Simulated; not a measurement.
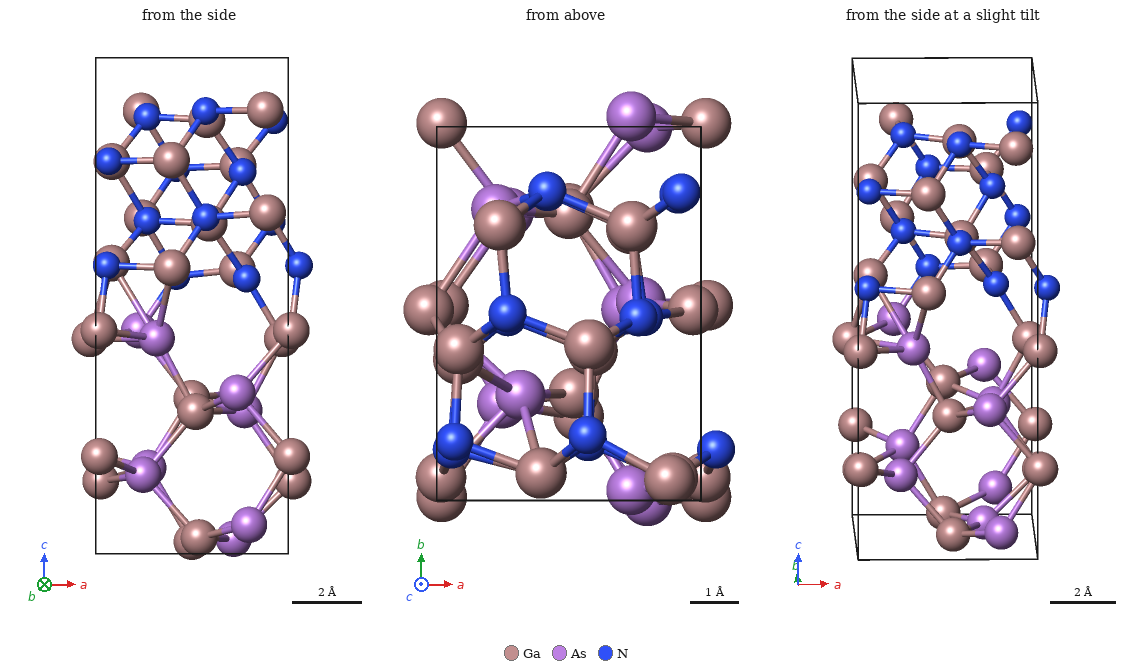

A ball-and-stick picture of a periodic stack of two materials, seen from the side, from above and from the side at a slight tilt; the box is the simulation cell in a reduced setting, and 1×1 cells are drawn in the plane (a layer on the cell's face shows at both ends).

Q: What is joined to what, and on which faces?

A: GaAs (1 1 0) (F-43m, 16 atoms) and GaN (1 1 0) (F-43m, 24 atoms).

Q: Give the in-plane cell and the period of the stack.

A: The in-plane vectors are 5.60 and 7.92 Å long, those of GaAs, to which GaN is strained; the stack repeats after 14.5 Å.

The atoms and the stacking vector were relaxed with the program, DFT LDA, scalar-relativistic, plane waves, PAW, the in-plane cell held. The two parents, named as they started, are listed structures, not always the stable forms, and thin layers can change their stacking on relaxation.

The LDA cell relaxation behind this (40 atoms in its input) took 29 min on 8 threads of Intel Xeon at 2.7 GHz, with a peak memory of 8.4 GiB. The host was shared, so the time is rough. The program was a development build.
